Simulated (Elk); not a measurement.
## Single-point calculation of SbAs

System: SbAs (R-3m, 2 atoms in the cell).
Method: DFT, PBEsol, all-electron APW+lo, Dirac cores, scalar-relativistic bands (Elk 11.2.3 (patched build)).

The structure derives from an entry of the Crystallography Open Database. Its volume is 1.08 times that of the source entry. It belongs to a series of runs on one base structure; here: bad on purpose: no empty.

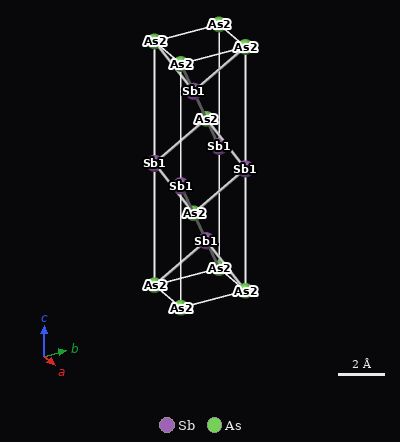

**Figure 1.** The structure (ball-and-stick view of the cell 3 times as large as that of the calculation, set on its symmetry axes, seen slightly off an axis; atoms are numbered from 1 in the order of the input).

Input (elk.in)
```
tasks
  0
  110
  115
  10
  21

xctype
  22

rgkmax
  5.5

gmaxvr
  16

lmaxapw
  8

lmaxo
  8

lmaxi
  2

nrmtscf
  2.5

nempty
  0

epspot
  1e-06

epsengy
  1e-05

maxscl
  80

swidth
  0.0005

stype
  1

lradstp
  4

mixtype
  1

hmaxvr
  4

tforce
  .true.

sppath
  './'

avec
  3.90238356727 2.25304220302 7.00370649081
  -3.90238356727 2.25304220302 7.00370649081
  0.00000000000 -4.50608440606 7.00370649081

atoms
  2
  'Sb.in'
  1
  0.500000000000 0.500000000000 0.500000000000   0.000 0.000 0.000
  'As.in'
  1
  0.000000000000 0.000000000000 0.000000000000   0.000 0.000 0.000

ngridk
  10 10 10

wplot
  120 100 1
  -0.55 0.3

plot1d
  9 30
  0.0000000000 0.0000000000 0.0000000000
  0.5000000000 0.5000000000 0.5000000000
  0.7643424795 0.2356575205 0.5000000000
  0.5000000000 -0.2356575205 0.2356575205
  0.5000000000 -0.0000000000 0.0000000000
  0.0000000000 0.0000000000 0.0000000000
  0.3678287602 -0.3678287602 -0.0000000000
  0.6321712398 -0.0000000000 0.3678287602
  0.5000000000 -0.0000000000 0.5000000000
```

Hardware: 1 thread of Arm Neoverse N1, 54 GiB of memory available, shared host.

Command:
```bash
OMP_NUM_THREADS=1 elk
```

Standard output
```
┌─────────────────────────────────┐
│ Elk code version 11.2.3 started │
└─────────────────────────────────┘

Error(readinput): nempty <= 0 :    0.000000000
```

What the run reported

| quantity | value |
| --- | --- |
| outcome | refused by the program |
| space group (tolerance 0.01 Å) | R-3m (166) |

Diagnosis

The program refused the input: “Error(readinput): nempty <= 0 : 0.000000000”

Time and hardware: the Elk run behind this (2 atoms in its input) lasted 0.03 s of wall time on one thread of Arm Neoverse N1. The machine was shared with other jobs, which can slow a run.
